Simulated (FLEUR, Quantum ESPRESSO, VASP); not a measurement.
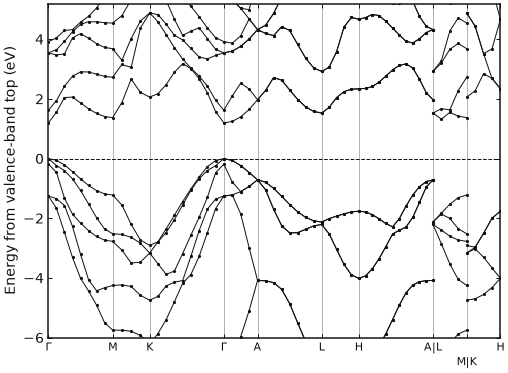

Band structure. Energies are counted from the top of the valence band.

Which system does the plot belong to?
A. wurtzite GaP, space group P6_3mc (No. 186), 4 atoms in the cell (a = 3.842 Å, c = 6.333 Å (hexagonal axes)); LDA
B. antifluorite-type Mg₂Si, space group Fm-3m, 3 atoms in the primitive cell (cubic a = 6.359 Å); PBE
C. zincblende SiC, space group F-43m, 2 atoms in the primitive cell (cubic a = 4.358 Å); r2SCAN

Answer. A. The bands leave a gap. The gap along this path is 1.20 eV and direct: both edges lie at Γ. Two bands meet at the valence-band top at Γ: it is doubly degenerate (spin aside). The next level lies only 0.19 eV lower. The top valence band spans 3.0 eV and the lowest conduction band 2.0 eV. A hexagonal (primitive) lattice: the path Γ–M–K–Γ–A–L–H–A|L–M|K–H runs through the special points of its Brillouin zone.

Computed with FLEUR: LDA, all-electron, no spin polarisation, no spin-orbit coupling, 8×8×4 k mesh, Fermi-Dirac smearing of 0.05 eV.

LDA, GGA and most meta-GGA functionals understate gaps. The usual form of GaP is zincblende.
